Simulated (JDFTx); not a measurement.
## ZrC: 7 runs along one coordinate

System: ZrC (P6₃/mmc, 4 atoms in the cell).
Method: Kohn-Sham DFT of a periodic cell, PBEsol, PseudoDojo-SR-PBEsol-0.4.1-standard, no spin polarisation (JDFTx 1.7.0 (patched build)).

The 7 runs differ only in the geometry, by an even scaling of the cell at fixed fractional positions. The structure derives from a Materials Project entry.

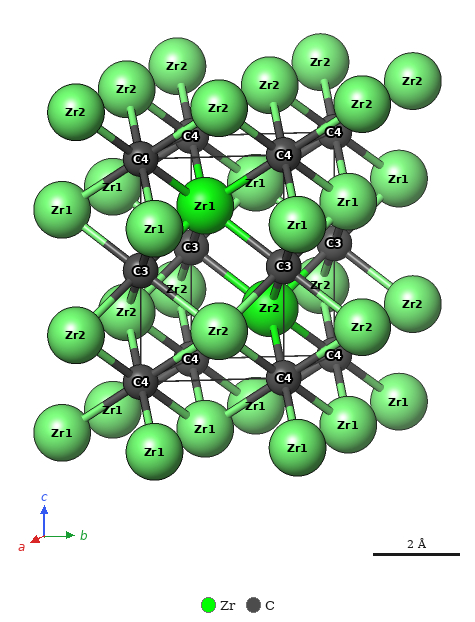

Figure 1. The structure of run 4 (ball-and-stick view of the cell of the calculation, seen slightly off an axis; neighbours outside the cell are drawn fainter; atoms are numbered from 1 in the order of the input). An atom can appear more than once, as a periodic image.

## Input of run 4
```
lattice \
    6.4089613119    -3.2044806559     0.0000000000 \
    0.0000000000     5.5503233079     0.0000000000 \
    0.0000000000     0.0000000000     9.9967513548
coords-type Lattice
ion Zr     0.6666666667     0.3333333333     0.7500000000 1
ion Zr     0.3333333333     0.6666666667     0.2500000000 1
ion C      0.0000000000     0.0000000000     0.5000000000 1
ion C      0.0000000000     0.0000000000     0.0000000000 1

ion-species pseudo/Zr.upf
ion-species pseudo/C.upf
elec-cutoff 41 328
elec-ex-corr gga-PBEsol
kpoint-folding 9 9 5
elec-smearing Fermi 0.0018374661
elec-n-bands 23
electronic-SCF nIterations 100 energyDiffThreshold 1e-09
electronic-minimize nIterations 30 energyDiffThreshold 1e-7
forces-output-coords Cartesian

dump-name run.$VAR
dump End Ecomponents EigStats BandEigs Kpoints Forces Stress ElecDensity Dtot KEdensity
```

Command:
```bash
jdftx -c 1 -i ZrC.in -o ZrC.out
```

Lattice vectors (Å) and fractional positions of run 4:
```
   3.391476    0.000000    0.000000
  -1.695738    2.937105    0.000000
   0.000000    0.000000    5.290053
Zr  0.666667  0.333333  0.750000
Zr  0.333333  0.666667  0.250000
C   0.000000  0.000000  0.500000
C   0.000000  0.000000  0.000000
```

Run 3 differs from it as follows:
```diff
-    6.4089613119    -3.2044806559     0.0000000000 \
-    0.0000000000     5.5503233079     0.0000000000 \
-    0.0000000000     0.0000000000     9.9967513548
+    6.3659468526    -3.1829734263     0.0000000000 \
+    0.0000000000     5.5130716935     0.0000000000 \
+    0.0000000000     0.0000000000     9.9296570422
```

## Results, with one run withheld

```tsv
run	volume per atom (Å³)	free energy per atom, from the lowest run given (meV)	pressure (GPa)
1	12.383	6.62	6.63
2	12.647	0.00	1.38
3	12.910	?	?
4	13.174	10.53	−7.59
5	13.437	26.11	−11.42
6	13.701	47.68	−14.86
7	13.964	74.62	−17.95
```

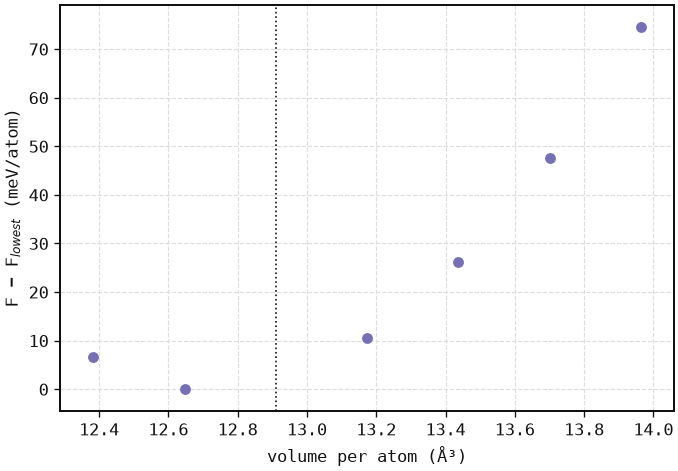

Figure 2. Free energy per atom of the runs given; the dotted line marks run 3.

Fit the runs given and predict run 3.

A cubic polynomial in V^(−2/3) (the Birch–Murnaghan form), fitted to the 6 runs given, misses them by at most 0.02 meV per atom. With x = V^(−2/3) − 0.17906 Å⁻², it reads F = 11.682 − 5446.9 x + 6.1645e+05 x² + 78544 x³ (meV per atom). At run 3 it gives 1.57 meV per atom, and the run itself gives 1.57. The slope of the fit gives a pressure −dF/dV of −3.27 GPa there, and the run prints −3.34 GPa. The two needn't agree exactly: the fit is approximate, and the printed stress carries an error of its own. The fit has its minimum at 12.724 Å³ per atom, where V d²F/dV² gives 233 GPa. Cell shape and fractional positions are held, so this is the stiffness under even scaling; the relaxed bulk modulus wasn't computed.

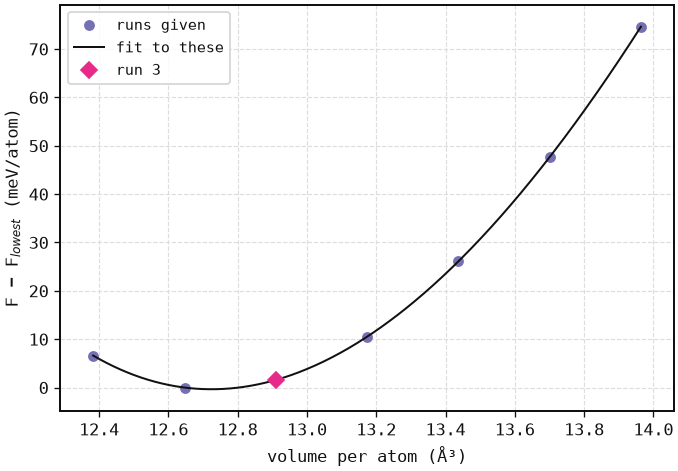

Figure 3. The fit and the withheld run.

## Some lines of the output (run 3)
```
[...]
unit cell volume = 348.49
     Etot =     -106.3381842638208497
        F =     -106.3384202286725042
	HOMO-LUMO gap: +0.001897
	Optical gap  : +0.006756 at state 16 ( [ +0.111111 +0.111111 +0.200000 ] spin 0 )
```

Timing: 7 timed runs behind this (PBEsol equation of state; inputs of 4 atoms) needed 92 s to 1.8 min of wall time each (median 1.7 min), on one thread of Intel Xeon 6975P-C (Granite Rapids). The hosts were shared with other jobs.
